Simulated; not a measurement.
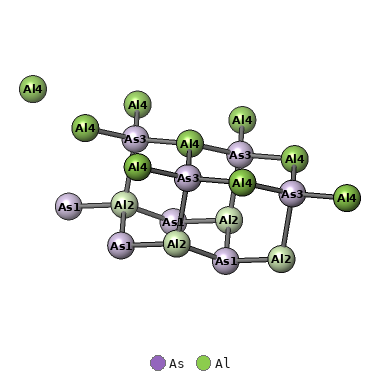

The system is O on an AlAs(111) slab cut from the F-43m phase, its upper half relaxed before the scan (4 atoms of substrate and one adsorbate in a 1 × 1 cell); the picture shows it without the atoms that are moved over the map. 
- O is moved over the surface cell; relaxed at each place: the height of the adsorbate's atoms; substrate rigid; the origin of the map has the adsorbate above Al4.
- Places are given modulo a cell vector. The map is drawn in real space over the plane of the surface.
- Grid: 9 × 9 points; 19 points were computed and 62 follow by symmetry.
- All energies are given in eV relative to the lowest grid point.
- Energies and slopes of some neighbouring points disagree (a jump in structure or state, or too coarse a mesh). The magnetic moment jumps between some neighbouring points. With one adsorbate in each 1 × 1 cell, its nearest image is 4.0 Å away, so neighbouring adsorbates interact.
- These are results of DFT PBE, scalar-relativistic, plane waves, PAW, not measurements. Settings: cutoff 420 eV, k-mesh 9×9×1, gaussian smearing 0.05 eV, spin-polarised.

Range: position of O5 along the first surface vector from 0.000 to 0.889; position of O5 along the second surface vector from 0.000 to 0.889.

What will the energy surface look like?

The lowest grid point is at (3/9, 1/9) of the cell vectors [nearest 1 Al at 1.67 Å]. The same energy is found at (7/9, 1/9) of the cell vectors [nearest 1 Al at 1.67 Å]; (7/9, 6/9) of the cell vectors [nearest 1 Al at 1.67 Å]. The highest grid point, a threefold hollow over a second-layer As atom, (6/9, 3/9) of the cell vectors, lies 1.87 eV above the lowest. At the lowest point the adsorbate has 1 Al at 1.67 Å as nearest neighbours, at the highest 1 As at 1.87 Å. Its relaxed height above the top atom is 1.17 Å at the lowest and 1.31 Å at the highest point.

| second ↓, first → | 0/9 | 1/9 | 2/9 | 3/9 | 4/9 | 5/9 | 6/9 | 7/9 | 8/9 |
| --- | --- | --- | --- | --- | --- | --- | --- | --- | --- |
| 8/9 | 1.22 | 1.17 | 0.90 | 0.43 | 0.69 | 0.43 | 0.90 | 1.17 | 1.22 |
| 7/9 | 0.84 | 0.90 | 0.85 | 1.22 | 1.22 | 0.85 | 0.90 | 0.84 | 0.83 |
| 6/9 | 0.10 | 0.43 | 1.22 | 1.70 | 1.22 | 0.43 | 0.10 | 0.00 | 0.00 |
| 5/9 | 0.37 | 0.69 | 1.22 | 1.22 | 0.69 | 0.37 | 0.19 | 0.15 | 0.19 |
| 4/9 | 0.37 | 0.43 | 0.85 | 0.43 | 0.37 | 0.87 | 1.23 | 1.23 | 0.87 |
| 3/9 | 0.10 | 0.90 | 0.90 | 0.10 | 0.19 | 1.23 | 1.87 | 1.23 | 0.19 |
| 2/9 | 0.84 | 1.17 | 0.84 | 0.00 | 0.15 | 1.23 | 1.23 | 0.15 | 0.00 |
| 1/9 | 1.22 | 1.22 | 0.83 | 0.00 | 0.19 | 0.87 | 0.19 | 0.00 | 0.83 |
| 0/9 | 1.25 | 1.22 | 0.84 | 0.10 | 0.37 | 0.37 | 0.10 | 0.84 | 1.22 |

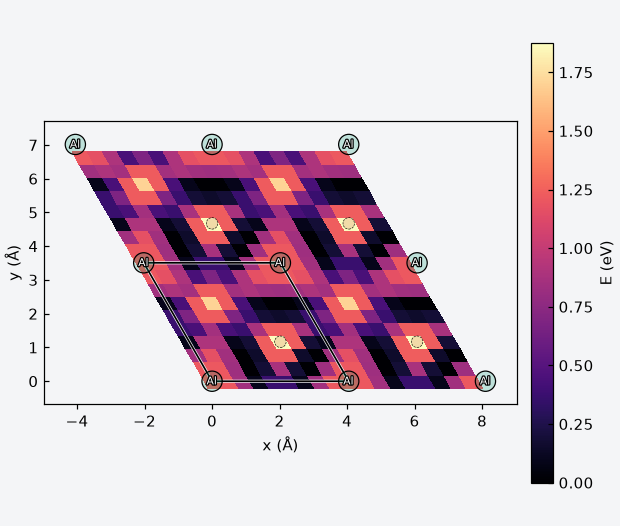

In the figure: one coloured cell a grid point, labelled circles for the atoms of the top layer and small ones for the second layer, the outline of one cell of the 2 × 2 shown.

Each point was launched as `dft run input.yaml --threads 1 --pin off --max-ram 3072MiB --backend cpu --events-out ev --progress --plain --runs-dir out`. The whole map (19 points run) took 51 min on 1 thread of Intel(R) Xeon(R) 6975P-C (Granite Rapids), on a shared host.

PAW datasets: the set soft_1.
